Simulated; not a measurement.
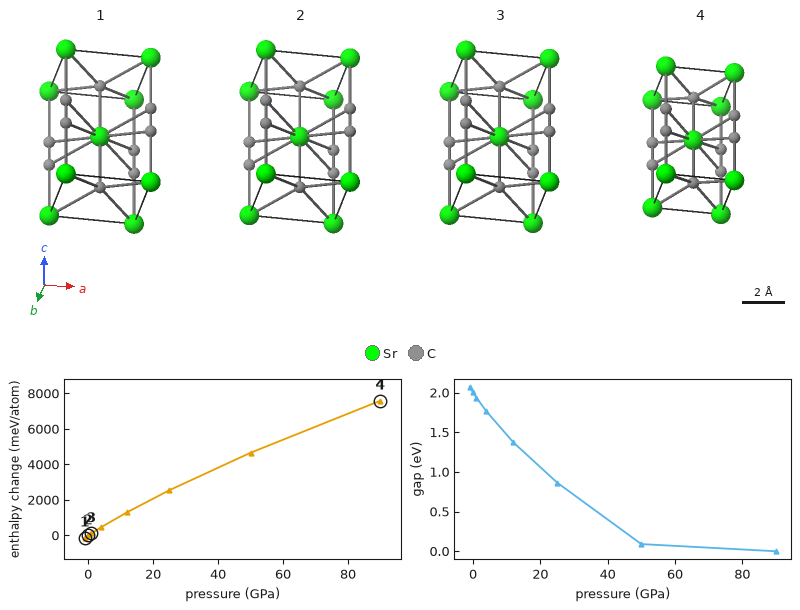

Members of a series of calculations on crystalline SrC2 (set up in I4/mmm), marked on the first curve. A ball-and-stick model of the conventional cell (2 times the calculation's cell), seen from a free direction. Lengths and directions refer to the drawn axes.

Level of theory: DFT r2SCAN, scalar-relativistic, plane waves, PAW. (plane-wave cutoff 500 eV; occupations gaussian; no spin polarisation) The k-mesh is chosen for each cell (10×10×10, 14×14×14). Smearing widths differ between the runs.

> How does the crystal respond to pressure?

The structure is relaxed at several pressures. 1 (pressure −1.0 GPa): enthalpy change −120 meV/atom, volume 19.47 Å³ per atom, gap 2.07 eV. 2 (pressure 0.0 GPa): enthalpy change 0.0 meV/atom, volume 19.08 Å³ per atom, gap 2.00 eV. 3 (pressure 1.0 GPa): enthalpy change 118 meV/atom, volume 18.72 Å³ per atom, gap 1.94 eV. 4 (pressure 90.0 GPa): enthalpy change 7595 meV/atom, volume 10.97 Å³ per atom, gap 0.00 eV. The rest compares 1 with 4. The volume changes by −43.7 %, with a = b 4.135 → 3.337 Å (−19.3 %), c 6.834 → 5.913 Å (−13.5 %). Near-neighbour distances before and after: C–Sr 2.990 → 2.437 Å, C–Sr 2.790 → 2.345 Å, C–C 1.254 → 1.223 Å.

Timing: 8 of the runs behind this (inputs of 3 atoms) needed 34 to 79 s of wall time each (median 51 s), on one thread of Intel Xeon Platinum 8488C (Sapphire Rapids), where recorded. Among them: r2SCAN cell relaxation, 42 s. Some hosts were shared, so the times are rough. The program was a development build.
